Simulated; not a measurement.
# Run report: LuAl2Ge2, phonon calculation (part 1 of 2)

System: LuAl2Ge2 (5 atoms in the cell).
Method: DFT PBEsol, scalar-relativistic, plane waves, PAW, no spin polarisation.

The structure derives from an entry of the Crystallography Open Database. It belongs to a series of runs on one base structure; here: phonons by finite displacements.

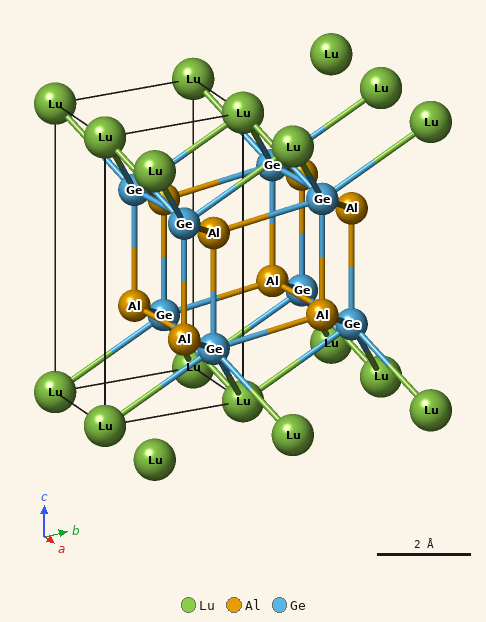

The structure (ball-and-stick view of the cell of the calculation, repeated 2 × 2 × 1, seen slightly off an axis).

### Input
```yaml
crystal:
  lattice:
    - [4.2258192794, 0.0, 0.0]
    - [-2.1129096397, 3.6596668478, 0.0]
    - [0.0, 0.0, 6.3669976162]
  atoms:
    - { symbol: Lu, position: [0.0, 0.0, 0.0] }
    - { symbol: Al, position: [0.3333333333, 0.6666666667, 0.6506123689] }
    - { symbol: Al, position: [0.6666666667, 0.3333333333, 0.3493876311] }
    - { symbol: Ge, position: [0.3333333333, 0.6666666667, 0.2491400762] }
    - { symbol: Ge, position: [0.6666666667, 0.3333333333, 0.7508599238] }
basis:
  ecutwfc: 420
  ecutrho_ratio: 4
kpoints:
  mp_grid: { grid: [10, 10, 6] }
hamiltonian:
  xc: pbesol
scf:
  occupations: { method: gaussian, width: 0.15 }
output: {}
phonons:
  method: fd
  supercell: [2, 2, 1]
  qpath:
    path:
      - [[0.0, 0.0, 0.0], [0.5, 0.0, 0.0], [0.33333333, 0.33333333, 0.0], [0.0, 0.0, 0.0], [0.0, 0.0, 0.5], [0.5, 0.0, 0.5], [0.33333333, 0.33333333, 0.5], [0.0, 0.0, 0.5]]
      - [[0.5, 0.0, 0.5], [0.5, 0.0, 0.0]]
      - [[0.33333333, 0.33333333, 0.5], [0.33333333, 0.33333333, 0.0]]
    npoints: 6
  temperatures: { t_min: 0, t_max: 1000, t_step: 100 }
```

Machine: 4 threads of Arm Neoverse V1, 24 GiB of memory available, shared host.

Command:
```bash
dft run input.yaml --threads 4 --pin off --max-ram 8192MiB --backend cpu --events-out ev --progress --plain --runs-dir out
```

### The program's output
```
Engine: dft, aarch64-unknown-linux-gnu
Pseudopotentials: kind: paw
Pseudopotential: Lu, paw, valence charge 25, recommended cutoff 420 eV (normal), Lu.paw
Pseudopotential: Al, paw, valence charge 3, recommended cutoff 420 eV (normal), Al.paw
Pseudopotential: Ge, paw, valence charge 14, recommended cutoff 420 eV (normal), Ge.paw
Functional definition: PBEsol
  exchange = pbesol_x
  correlation = pbesol_c
Crystal: 20 atoms, lattice volume = 393.865 Å³
Basis set: ecut = 420 eV, 7707 PW (Γ), exchange–correlation on 120×120×90 points (8 copies of the dense FFT grid, shifted against one another)
Bands: 142, of which v1, the nominal top of the filled ones, is band 118 counted from 1 (117 counted from 0)
Symmetry: 48 space group operations
k-points: 24 of 150
Non-local potential: Lu, projectors of the file, l = 0: 3, l = 1: 2, l = 2: 2, l = 3: 3
Non-local potential: Al, projectors of the file, l = 0: 2, l = 1: 2, l = 2: 1
Non-local potential: Ge, projectors of the file, l = 0: 2, l = 1: 2, l = 2: 3, l = 3: 1
PAW form: soft (Blöchl's): semilocal exchange-correlation on the pseudo side does not see the compensation charge
PAW frozen core: Lu, regenerated for the run's functional, and the local potential with it (the file was generated under x = pbe(κ = 0.804, μ = 0.2195149727645171), c = pbe(β = 0.06672455060314922))
PAW frozen core: Al, regenerated for the run's functional, and the local potential with it (the file was generated under x = pbe(κ = 0.804, μ = 0.2195149727645171), c = pbe(β = 0.06672455060314922))
PAW frozen core: Ge, regenerated for the run's functional, and the local potential with it (the file was generated under x = pbe(κ = 0.804, μ = 0.2195149727645171), c = pbe(β = 0.06672455060314922))
PAW one-centre angular grid: Lu, 590 points (default); XC on 64 Gauss nodes
PAW one-centre angular grid: Al, 110 points (default); XC on 64 Gauss nodes
PAW one-centre angular grid: Ge, 590 points (default); XC on 64 Gauss nodes
Initial density: handed on by an earlier stage of this run
Initial wavefunctions: those handed on with the density
Functional: x = pbesol(κ = 0.804, μ = 0.12345679012345678), c = pbesol(β = 0.046)
SCF iter   1: F=—  HF=-96677.957087 eV  |F-HF|=—  |Δ(HF+E_count)|=         —  Δρ=2.83e-8  dr2=3.43e-12  ethr=1.00e-12  ⟨swp⟩=3.0  Hψ=8647  notcnv=0
preconditioner: auto → Kerker (q_TF=auto, 2.505 Å⁻¹)  [metal: Δε(μ)=0.033 eV  Ē_g=16.437 eV  σ=0.150 eV  W_gap=0.12  n_scr=118 (ndim 8)  ℏωp=28.3 eV  f_vac=0.005  D(μ)=4.36/eV (n_scr^D=20)]
SCF iter   2: F=-96677.957087 eV  HF=-96677.957087 eV  |F-HF|=4.37e-11  |Δ(HF+E_count)|=    0.00e0  Δρ=1.93e-8  dr2=1.57e-12  ethr=1.00e-12  ⟨swp⟩=5.0  Hψ=12477  notcnv=0
SCF 1 converged in 2 iterations: F = -96677.957087 eV  dr2 = 1.57e-12
  greatest PAW one-centre occupation: 0.998 electrons in one spin orbital (limit 2), on the Ge atom at site 18 (counted from 0), in its partial waves of l = 2
phonons: the bands overlap, so this run is a metal and interpolates without the dipole-dipole term. If the crystal is really an insulator or semiconductor, its LO-TO splitting is missing
Symmetry: 2 space group operations
k-points: 48 of 150 (time reversal used)
iter 1 solved again at ethr=2.72e-8 eV; its pass at ethr=3.10e-3 eV (dr2=6.42e-5 eV) is discarded
SCF iter   1: F=—  HF=-96677.957659 eV  |F-HF|=—  |Δ(HF+E_count)|=         —  Δρ=9.33e-5  dr2=7.42e-5  ethr=2.72e-8  ⟨swp⟩=3.0  Hψ=29245  notcnv=0  defer=48
preconditioner: auto → Kerker (q_TF=auto, 2.505 Å⁻¹)  [metal: Δε(μ)=0.033 eV  Ē_g=16.438 eV  σ=0.150 eV  W_gap=0.12  n_scr=118 (ndim 8)  ℏωp=28.3 eV  f_vac=0.005  D(μ)=4.36/eV (n_scr^D=20)]
SCF iter   2: F=—  HF=-96677.957441 eV  |F-HF|=—  |Δ(HF+E_count)|=   2.19e-4  Δρ=4.50e-5  dr2=2.92e-5  ethr=2.72e-8  ⟨swp⟩=2.0  Hψ=8258  notcnv=0  defer=48
SCF iter   3: F=—  HF=-96677.957447 eV  |F-HF|=—  |Δ(HF+E_count)|=   6.03e-6  Δρ=2.77e-5  dr2=2.38e-6  ethr=1.24e-8  ⟨swp⟩=2.0  Hψ=11608  notcnv=0  defer=48
SCF iter   4: F=—  HF=-96677.957068 eV  |F-HF|=—  |Δ(HF+E_count)|=   3.78e-4  Δρ=1.60e-5  dr2=1.48e-6  ethr=1.01e-9  ⟨swp⟩=3.0  Hψ=12733  notcnv=0  defer=48
SCF iter   5: F=—  HF=-96677.957068 eV  |F-HF|=—  |Δ(HF+E_count)|=   3.03e-7  Δρ=7.02e-6  dr2=2.88e-7  ethr=6.28e-10  ⟨swp⟩=2.0  Hψ=11611  notcnv=0  defer=48
SCF iter   6: F=—  HF=-96677.957068 eV  |F-HF|=—  |Δ(HF+E_count)|=   4.44e-8  Δρ=2.36e-6  dr2=2.16e-8  ethr=1.22e-10  ⟨swp⟩=2.7  Hψ=12597  notcnv=0  defer=48
SCF iter   7: F=—  HF=-96677.957068 eV  |F-HF|=—  |Δ(HF+E_count)|=   1.41e-8  Δρ=1.44e-6  dr2=9.47e-9  ethr=9.13e-12  ⟨swp⟩=3.0  Hψ=16466  notcnv=0  defer=48
SCF iter   8: F=—  HF=-96677.957068 eV  |F-HF|=—  |Δ(HF+E_count)|=   4.22e-9  Δρ=3.81e-7  dr2=8.48e-10  ethr=4.01e-12  ⟨swp⟩=2.4  Hψ=11806  notcnv=0  defer=48
SCF iter   9: F=—  HF=-96677.957068 eV  |F-HF|=—  |Δ(HF+E_count)|=  1.16e-10  Δρ=1.22e-7  dr2=5.50e-11  ethr=1.00e-12  ⟨swp⟩=2.1  Hψ=11599  notcnv=0  defer=48
SCF iter  10: F=—  HF=-96677.957068 eV  |F-HF|=—  |Δ(HF+E_count)|=  2.91e-11  Δρ=3.10e-8  dr2=6.73e-12  ethr=1.00e-12  ⟨swp⟩=1.1  Hψ=6110  notcnv=0  defer=48
SCF iter  11: F=—  HF=-96677.957068 eV  |F-HF|=—  |Δ(HF+E_count)|=    0.00e0  Δρ=3.74e-8  dr2=4.87e-12  ethr=1.00e-12  ⟨swp⟩=8.0  Hψ=44516  notcnv=0
SCF iter  12: F=-96677.957068 eV  HF=-96677.957068 eV  |F-HF|=1.46e-11  |Δ(HF+E_count)|=  1.46e-11  Δρ=1.30e-8  dr2=7.06e-13  ethr=1.00e-12  ⟨swp⟩=7.0  Hψ=37620  notcnv=0
SCF 2 converged in 12 iterations: F = -96677.957068 eV  dr2 = 7.06e-13
  greatest PAW one-centre occupation: 0.998 electrons in one spin orbital (limit 2), on the Ge atom at site 3 (counted from 0), in its partial waves of l = 2
iter 1 solved again at ethr=4.75e-9 eV; its pass at ethr=3.10e-3 eV (dr2=1.12e-5 eV) is discarded
SCF iter   1: F=—  HF=-96677.957289 eV  |F-HF|=—  |Δ(HF+E_count)|=         —  Δρ=4.98e-5  dr2=8.55e-6  ethr=4.75e-9  ⟨swp⟩=3.0  Hψ=28505  notcnv=0  defer=48
SCF iter   2: F=—  HF=-96677.957084 eV  |F-HF|=—  |Δ(HF+E_count)|=   2.05e-4  Δρ=3.06e-5  dr2=4.00e-6  ethr=3.62e-9  ⟨swp⟩=1.3  Hψ=6217  notcnv=0  defer=48
SCF iter   3: F=—  HF=-96677.957083 eV  |F-HF|=—  |Δ(HF+E_count)|=   8.41e-7  Δρ=5.59e-6  dr2=1.11e-7  ethr=1.69e-9  ⟨swp⟩=2.0  Hψ=11358  notcnv=0  defer=48
SCF iter   4: F=—  HF=-96677.957083 eV  |F-HF|=—  |Δ(HF+E_count)|=   2.18e-8  Δρ=3.62e-6  dr2=5.13e-8  ethr=4.69e-11  ⟨swp⟩=3.0  Hψ=16670  notcnv=0  defer=48
SCF iter   5: F=—  HF=-96677.957083 eV  |F-HF|=—  |Δ(HF+E_count)|=   5.83e-8  Δρ=1.64e-6  dr2=1.21e-8  ethr=2.17e-11  ⟨swp⟩=3.2  Hψ=13642  notcnv=0  defer=48
SCF iter   6: F=—  HF=-96677.957083 eV  |F-HF|=—  |Δ(HF+E_count)|=   5.53e-9  Δρ=5.54e-7  dr2=1.76e-9  ethr=5.14e-12  ⟨swp⟩=3.0  Hψ=15101  notcnv=0  defer=48
SCF iter   7: F=—  HF=-96677.957083 eV  |F-HF|=—  |Δ(HF+E_count)|=  2.04e-10  Δρ=2.14e-7  dr2=1.54e-10  ethr=1.00e-12  ⟨swp⟩=2.0  Hψ=11800  notcnv=0  defer=48
SCF iter   8: F=—  HF=-96677.957083 eV  |F-HF|=—  |Δ(HF+E_count)|=  8.73e-11  Δρ=1.04e-7  dr2=4.84e-11  ethr=1.00e-12  ⟨swp⟩=3.0  Hψ=11519  notcnv=0  defer=48
SCF iter   9: F=—  HF=-96677.957083 eV  |F-HF|=—  |Δ(HF+E_count)|=    0.00e0  Δρ=5.75e-8  dr2=1.31e-11  ethr=1.00e-12  ⟨swp⟩=2.0  Hψ=7155  notcnv=0  defer=48
SCF iter  10: F=-96677.957083 eV  HF=-96677.957083 eV  |F-HF|=0.00e0  |Δ(HF+E_count)|=  2.91e-11  Δρ=3.03e-8  dr2=3.95e-12  ethr=1.00e-12  ⟨swp⟩=7.8  Hψ=44066  notcnv=0
SCF 3 converged in 10 iterations: F = -96677.957083 eV  dr2 = 3.95e-12
iter 1 solved again at ethr=1.00e-12 eV; its pass at ethr=3.10e-3 eV (dr2=2.26e-9 eV) is discarded
SCF iter   1: F=—  HF=-96677.957238 eV  |F-HF|=—  |Δ(HF+E_count)|=         —  Δρ=1.10e-6  dr2=1.99e-9  ethr=1.00e-12  ⟨swp⟩=3.8  Hψ=30518  notcnv=0  defer=1
SCF iter   2: F=—  HF=-96677.957035 eV  |F-HF|=—  |Δ(HF+E_count)|=   2.03e-4  Δρ=4.89e-7  dr2=3.28e-10  ethr=1.00e-12  ⟨swp⟩=3.0  Hψ=16272  notcnv=0  defer=1
SCF iter   3: F=—  HF=-96677.957035 eV  |F-HF|=—  |Δ(HF+E_count)|=  2.91e-11  Δρ=3.42e-7  dr2=1.76e-10  ethr=1.00e-12  ⟨swp⟩=1.1  Hψ=6107  notcnv=0  defer=1
SCF iter   4: F=—  HF=-96677.957035 eV  |F-HF|=—  |Δ(HF+E_count)|=  8.73e-11  Δρ=1.13e-7  dr2=3.40e-11  ethr=1.00e-12  ⟨swp⟩=1.4  Hψ=6358  notcnv=0  defer=1
SCF iter   5: F=-96677.957035 eV  HF=-96677.957035 eV  |F-HF|=2.91e-11  |Δ(HF+E_count)|=  2.91e-11  Δρ=4.09e-8  dr2=5.38e-12  ethr=1.00e-12  ⟨swp⟩=7.2  Hψ=49244  notcnv=0
SCF 4 converged in 5 iterations: F = -96677.957035 eV  dr2 = 5.38e-12
iter 1 solved again at ethr=2.55e-9 eV; its pass at ethr=3.10e-3 eV (dr2=6.02e-6 eV) is discarded
SCF iter   1: F=—  HF=-96677.957258 eV  |F-HF|=—  |Δ(HF+E_count)|=         —  Δρ=2.81e-5  dr2=6.85e-6  ethr=2.55e-9  ⟨swp⟩=3.0  Hψ=22793  notcnv=0  defer=49
preconditioner: auto → Kerker (q_TF=auto, 2.505 Å⁻¹)  [metal: Δε(μ)=0.032 eV  Ē_g=16.438 eV  σ=0.150 eV  W_gap=0.12  n_scr=118 (ndim 8)  ℏωp=28.3 eV  f_vac=0.005  D(μ)=4.36/eV (n_scr^D=20)]
SCF iter   2: F=—  HF=-96677.957054 eV  |F-HF|=—  |Δ(HF+E_count)|=   2.04e-4  Δρ=1.77e-5  dr2=2.83e-6  ethr=2.55e-9  ⟨swp⟩=2.0  Hψ=8295  notcnv=0  defer=49
SCF iter   3: F=—  HF=-96677.957053 eV  |F-HF|=—  |Δ(HF+E_count)|=   6.15e-7  Δρ=4.47e-6  dr2=7.01e-8  ethr=1.20e-9  ⟨swp⟩=2.0  Hψ=10730  notcnv=0  defer=49
SCF iter   4: F=—  HF=-96677.957053 eV  |F-HF|=—  |Δ(HF+E_count)|=   2.51e-8  Δρ=2.31e-6  dr2=2.68e-8  ethr=2.97e-11  ⟨swp⟩=3.0  Hψ=16772  notcnv=0  defer=49
SCF iter   5: F=—  HF=-96677.957053 eV  |F-HF|=—  |Δ(HF+E_count)|=   7.74e-9  Δρ=9.64e-7  dr2=6.63e-9  ethr=1.14e-11  ⟨swp⟩=3.0  Hψ=13316  notcnv=0  defer=49
SCF iter   6: F=—  HF=-96677.957053 eV  |F-HF|=—  |Δ(HF+E_count)|=   3.41e-9  Δρ=4.52e-7  dr2=1.84e-9  ethr=2.81e-12  ⟨swp⟩=2.9  Hψ=13627  notcnv=0  defer=49
SCF iter   7: F=—  HF=-96677.957053 eV  |F-HF|=—  |Δ(HF+E_count)|=  2.62e-10  Δρ=2.91e-7  dr2=5.95e-10  ethr=1.00e-12  ⟨swp⟩=2.5  Hψ=10749  notcnv=0  defer=49
SCF iter   8: F=—  HF=-96677.957053 eV  |F-HF|=—  |Δ(HF+E_count)|=  1.16e-10  Δρ=1.03e-7  dr2=8.03e-11  ethr=1.00e-12  ⟨swp⟩=1.4  Hψ=6370  notcnv=0  defer=49
SCF iter   9: F=—  HF=-96677.957053 eV  |F-HF|=—  |Δ(HF+E_count)|=    0.00e0  Δρ=5.41e-8  dr2=1.72e-11  ethr=1.00e-12  ⟨swp⟩=1.0  Hψ=6105  notcnv=0  defer=49
SCF iter  10: F=—  HF=-96677.957053 eV  |F-HF|=—  |Δ(HF+E_count)|=  1.46e-11  Δρ=4.48e-8  dr2=1.06e-11  ethr=1.00e-12  ⟨swp⟩=8.2  Hψ=46768  notcnv=0
SCF iter  11: F=-96677.957053 eV  HF=-96677.957053 eV  |F-HF|=1.46e-11  |Δ(HF+E_count)|=  1.46e-11  Δρ=2.40e-8  dr2=3.48e-12  ethr=1.00e-12  ⟨swp⟩=6.4  Hψ=39134  notcnv=0
SCF 5 converged in 11 iterations: F = -96677.957053 eV  dr2 = 3.48e-12
  greatest PAW one-centre occupation: 0.998 electrons in one spin orbital (limit 2), on the Ge atom at site 9 (counted from 0), in its partial waves of l = 2
iter 1 solved again at ethr=1.00e-12 eV; its pass at ethr=3.10e-3 eV (dr2=1.58e-9 eV) is discarded
SCF iter   1: F=—  HF=-96677.957283 eV  |F-HF|=—  |Δ(HF+E_count)|=         —  Δρ=9.20e-7  dr2=1.94e-9  ethr=1.00e-12  ⟨swp⟩=3.0  Hψ=30193  notcnv=0  defer=1
SCF iter   2: F=—  HF=-96677.957079 eV  |F-HF|=—  |Δ(HF+E_count)|=   2.04e-4  Δρ=3.67e-7  dr2=2.70e-10  ethr=1.00e-12  ⟨swp⟩=3.0  Hψ=16236  notcnv=0  defer=1
SCF iter   3: F=—  HF=-96677.957079 eV  |F-HF|=—  |Δ(HF+E_count)|=  2.91e-11  Δρ=2.59e-7  dr2=1.49e-10  ethr=1.00e-12  ⟨swp⟩=1.2  Hψ=6115  notcnv=0  defer=1
SCF iter   4: F=—  HF=-96677.957079 eV  |F-HF|=—  |Δ(HF+E_count)|=  8.73e-11  Δρ=1.48e-7  dr2=5.90e-11  ethr=1.00e-12  ⟨swp⟩=1.6  Hψ=6650  notcnv=0  defer=1
SCF iter   5: F=—  HF=-96677.957079 eV  |F-HF|=—  |Δ(HF+E_count)|=  2.91e-11  Δρ=4.36e-8  dr2=8.90e-12  ethr=1.00e-12  ⟨swp⟩=1.9  Hψ=9230  notcnv=0  defer=1
SCF iter   6: F=-96677.957079 eV  HF=-96677.957079 eV  |F-HF|=5.82e-11  |Δ(HF+E_count)|=  2.91e-11  Δρ=1.81e-8  dr2=1.10e-12  ethr=1.00e-12  ⟨swp⟩=7.7  Hψ=40189  notcnv=0
SCF 6 converged in 6 iterations: F = -96677.957079 eV  dr2 = 1.10e-12
  greatest PAW one-centre occupation: 0.998 electrons in one spin orbital (limit 2), on the Ge atom at site 13 (counted from 0), in its partial waves of l = 2
SCF converged after 2 iterations
Free energy (F): -96677.957087 eV
Harris-Foulkes:  -96677.957087 eV  (|F-HF|=4.37e-11)
Internal energy: -96677.908044 eV  (E = F + TS)
E sigma→0 (E₀):  -96677.932565 eV
Entropy (-TS):   -0.049043 eV (-2.452 meV/atom)
Fermi energy:    11.072814 eV
--- Per-component energies (eV) ---
  E_band       = -1101.055716
  E_kinetic    = 2767.425590
  E_local      = -52411.506095  (includes V_loc(G=0)·N_el)
  E_nonlocal   = 5771.477559
  E_hartree    = 22853.278996
  E_xc         = -1791.066347
  E_vxc        = -1794.829228  (∫ρ·V_xc dr)
  E_paw        = -48492.544459  (= ΣΔE_a)
  E_vpaw       = -1140.184007  (= ΣTr[D̂ρ^β])
  E_aug_tail   = 0.002489  (compensation charges beyond the density's cutoff)
  E_ewald      = -25387.241050
  E_core_change = 12.265273  (= ΣΔE_core)
  E_smearing   = -0.049043  (= −TS)
  E_closure    = -0.000000  (closes the sum)
  Σ components = -96677.957087   (vs F -96677.957087, Δ=0.00e0)
```

Time and hardware: the PBEsol phonon run behind this needed 11 min (wall time) on 4 threads of Arm Neoverse V1. The machine was shared, so the time is rough. The program was a development build.
